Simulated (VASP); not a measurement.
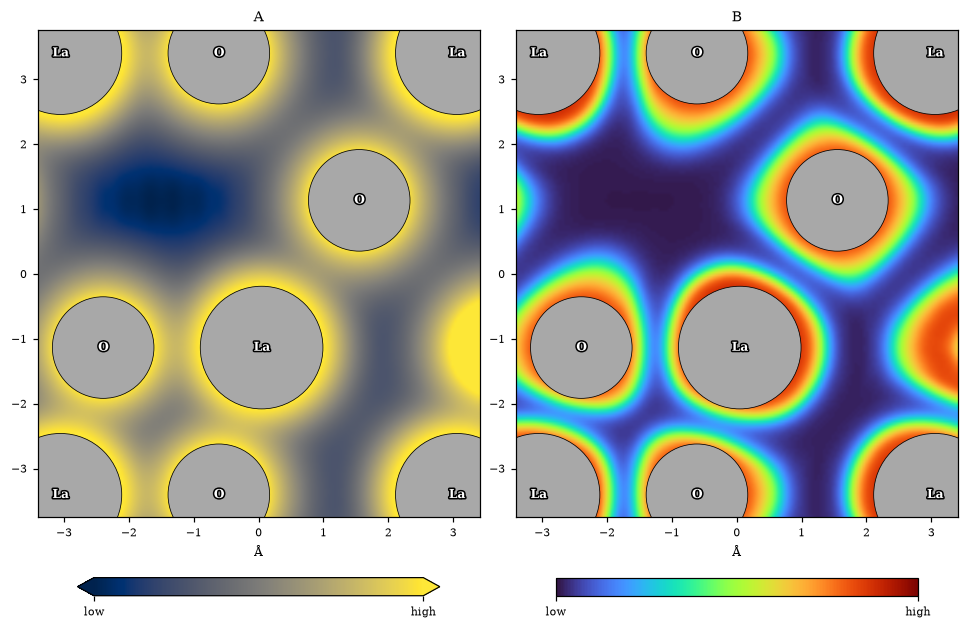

La2O3: 2 fields on the (110) plane of the conventional cell, with unlabelled colour scales. Grey discs cover the atomic cores.

Space group P-3m1; a cell that goes back to a database of computed crystals (as listed there, or changed since), not necessarily the ambient phase.

All numbers below come from VASP 6.6.1, Kohn-Sham DFT of a periodic cell, PBE, VASP PAW PBE potentials, recommended.

**The panels show electron localisation function and valence pseudo-density in some order. Assign them.**

Panel A: valence pseudo-density. Panel B: electron localisation function. From the grid: La–O (2.36 Å): ρ is about 0.51 e/Å³ halfway; the ELF is about 0.25 at the midpoint: a largely ionic contact. La–O (2.44 Å): ρ at the midpoint is about 0.43 e/Å³; the ELF is about 0.25 at the midpoint: an ionic contact with no shared pair.

Run time: the PBE single point behind this (5 atoms in its input) needed 2 min of wall time on one MPI rank of Intel Xeon Platinum 8488C (Sapphire Rapids). Launch command: `mpirun -np 1 vasp_std > vasp.out`. The host was shared, so the time is rough.
